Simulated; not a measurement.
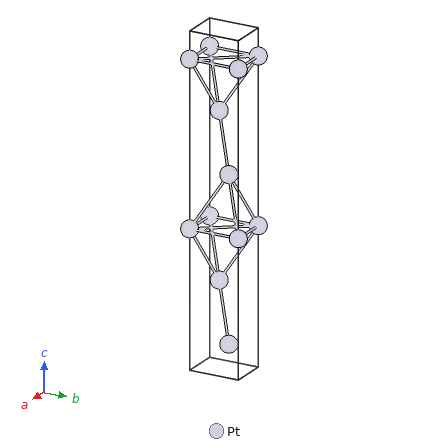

System: Pt, space group Fm-3m (No. 225). The picture shows the cell.

The given structure:
```yaml
crystal:
  lattice:
    - [1.98506, -1.98506, 0.00000]
    - [1.98506, 0.00000, -1.98506]
    - [7.94022, 7.94022, 7.94022]
  atoms:
    - { symbol: Pt, position: [0.66667, 0.66667, 0.08332] }
    - { symbol: Pt, position: [0.00000, 0.00000, 0.91665] }
    - { symbol: Pt, position: [0.33333, 0.33333, 0.24998] }
    - { symbol: Pt, position: [0.66667, 0.66667, 0.58332] }
    - { symbol: Pt, position: [0.00000, 0.00000, 0.41665] }
    - { symbol: Pt, position: [0.33333, 0.33333, 0.74998] }
```

Computed with an electronic-structure code: rigid opening of a crystal across a plane by lengthening cell vector c along the normal, one cut a cell, unrelaxed, by plane-wave density functional theory with PAW datasets, free energies less that of the undisturbed cell; scalar-relativistic. Level: PBE, no spin polarisation.

- wave cutoff: 420 eV
- k mesh: 24×24×5
- occupations: Gaussian
- smearing width: 0.15 eV
- k shift: (0, 0, 0) (mesh steps)
- start: relaxed
- height of the cut: 0 (fraction of cell vector c)

Predict the separation energy and traction against opening. The opening takes the values −0.30, −0.15, 0.00, 0.25, 0.50, 0.75, 1.00, 1.50, 2.00, 3.00, 4.50, 6.00 Å.

The energy levels off at about 3000 mJ/m², the work of separating the two rigid halves, or 1500 mJ/m² for each new face on average. The energy rises on both sides of the starting structure, which is therefore the lowest of these points. The separation energy is 902.4 mJ/m² at opening −0.30 Å and 3002.6 mJ/m² at 6.00 Å; the lowest computed point is at opening 0.00 Å (0.0 mJ/m²), and no other minimum shows. The traction goes from −70.90 GPa at opening −0.30 Å to 0.00 GPa at 6.00 Å, not monotonically, with a high of 25.31 GPa at 0.50 Å.

```json
{"opening (Å)": "-0.30", "separation energy (mJ/m²)": "902.4", "traction (GPa)": "-70.90"}
{"opening (Å)": "-0.15", "separation energy (mJ/m²)": "188.1", "traction (GPa)": "-27.37"}
{"opening (Å)": "0.00", "separation energy (mJ/m²)": "0.0", "traction (GPa)": "-0.02"}
{"opening (Å)": "0.25", "separation energy (mJ/m²)": "316.9", "traction (GPa)": "21.35"}
{"opening (Å)": "0.50", "separation energy (mJ/m²)": "923.9", "traction (GPa)": "25.31"}
{"opening (Å)": "0.75", "separation energy (mJ/m²)": "1522.1", "traction (GPa)": "21.89"}
{"opening (Å)": "1.00", "separation energy (mJ/m²)": "2003.1", "traction (GPa)": "16.53"}
{"opening (Å)": "1.50", "separation energy (mJ/m²)": "2591.4", "traction (GPa)": "7.73"}
{"opening (Å)": "2.00", "separation energy (mJ/m²)": "2847.9", "traction (GPa)": "3.11"}
{"opening (Å)": "3.00", "separation energy (mJ/m²)": "2980.7", "traction (GPa)": "0.39"}
{"opening (Å)": "4.50", "separation energy (mJ/m²)": "3000.7", "traction (GPa)": "0.03"}
{"opening (Å)": "6.00", "separation energy (mJ/m²)": "3002.6", "traction (GPa)": "0.00"}
```

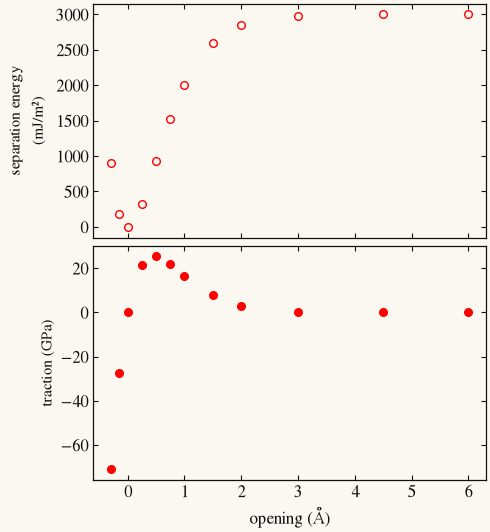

Timing: 12 of the runs behind this (PBE single point; inputs of 6 atoms) took 33 to 64 s of wall time each (median 42 s), on 2 threads of Arm Neoverse V2. Launch command: `dft run input.yaml --threads 2 --pin off --max-ram 5120MiB --backend cpu --events-out ev --progress --plain --runs-dir out`. The hosts were shared, so the times are rough. The program was a development build.
